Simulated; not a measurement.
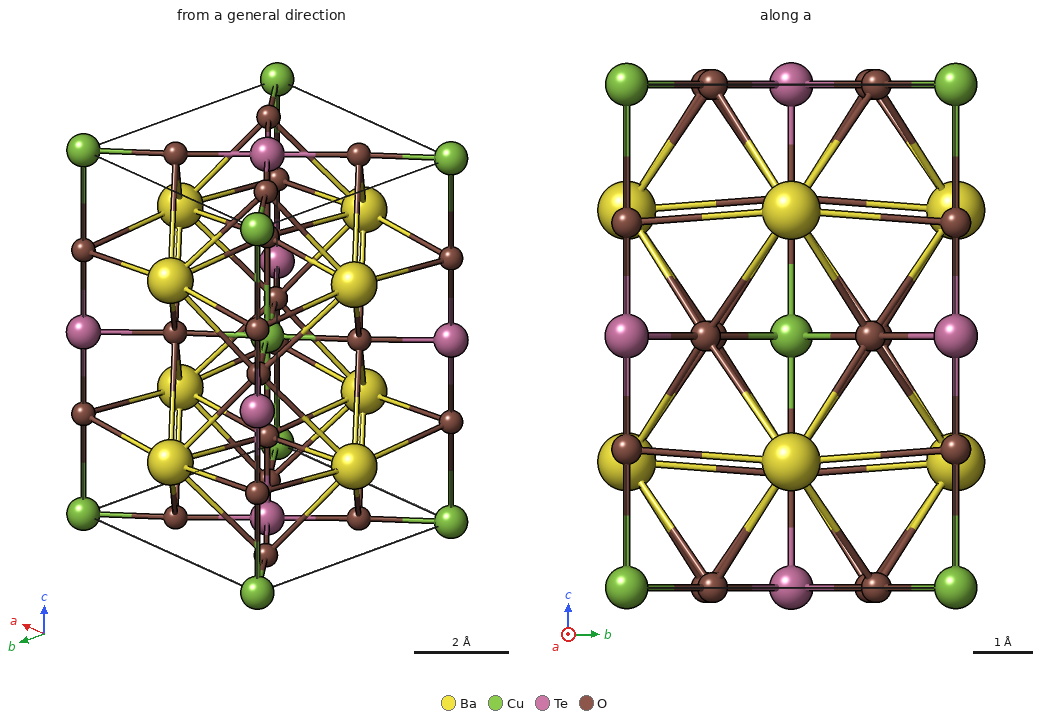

Ball-and-stick model, viewed from a general direction and along the a axis. Atoms at the boundary of the conventional unit cell (the box) are drawn once for each face, edge or corner they touch.

The lattice constants are a = 5.594 Å, b = 5.594 Å, c = 8.555 Å, α = 90.00°, β = 90.00°, γ = 90.00°.

Bond cut-offs: Ba–O up to 3.60 Å, Cu–O up to 2.51 Å, O–Te up to 2.37 Å (cut-off distances).

> What composition does the cell have?

Ba$_{2}$CuTeO$_{6}$. The cell holds 4 Ba, 2 Cu, 2 Te, 12 O, counting shared atoms by their share.

> Which of the Bravais lattices applies?

Body-centred tetragonal.

> Which space group does it belong to?

I4/m (No. 87), with Ba on 4d, Cu on 2a, Te on 2b, O on 8h and O on 4e.

The structure comes from a structure as deposited in the Crystallography Open Database. The geometry comes from a coarse first relaxation with the program, DFT PBEsol, scalar-relativistic, plane waves, PAW.

A run of the PBEsol cell relaxation behind this (10 atoms in its input) needed 55 s of wall time on 2 threads of Intel Xeon 6975P-C (Granite Rapids), with a peak memory of 0.8 GiB. The host was shared with other jobs. The program was a development build.
